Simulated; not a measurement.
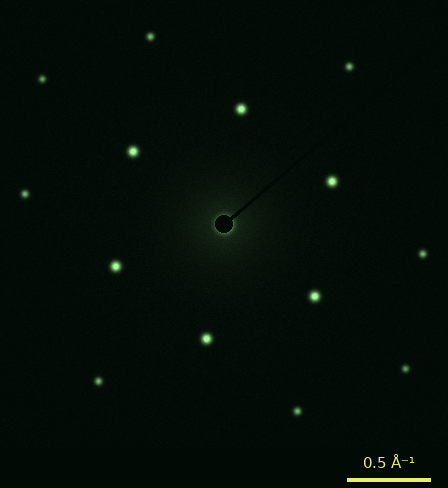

Kinematic zone-axis pattern, calculated for 300 keV electrons with B = 0.8 Å².

Candidate phases (model or computed cells):
A. AlN, space group P6_3mc (No. 186), a = 3.144 Å, c = 5.046 Å (hexagonal axes)
B. Al, space group Fm-3m (No. 225), a = 4.04 Å
C. Ni, space group Fm-3m (No. 225), a = 3.595 Å
D. Co3O4, space group Fd-3m (No. 227), a = 8.11 Å

> Identify the phase and the zone axis.

Candidate B (Al), along [111] or an equivalent direction. The spots form a hexagonal net with both shortest vectors at d = 1.43 Å, 60.0° apart. They index as -2 2 0 and -2 0 2; no zone of the other candidates with indices up to 3 has this net.

Run times: 4 timed runs behind this took 0.76 to 11 s of wall time each, on 2 threads of various Arm Neoverse and Intel Xeon processors. The hosts were shared with other jobs. The program was a development build.
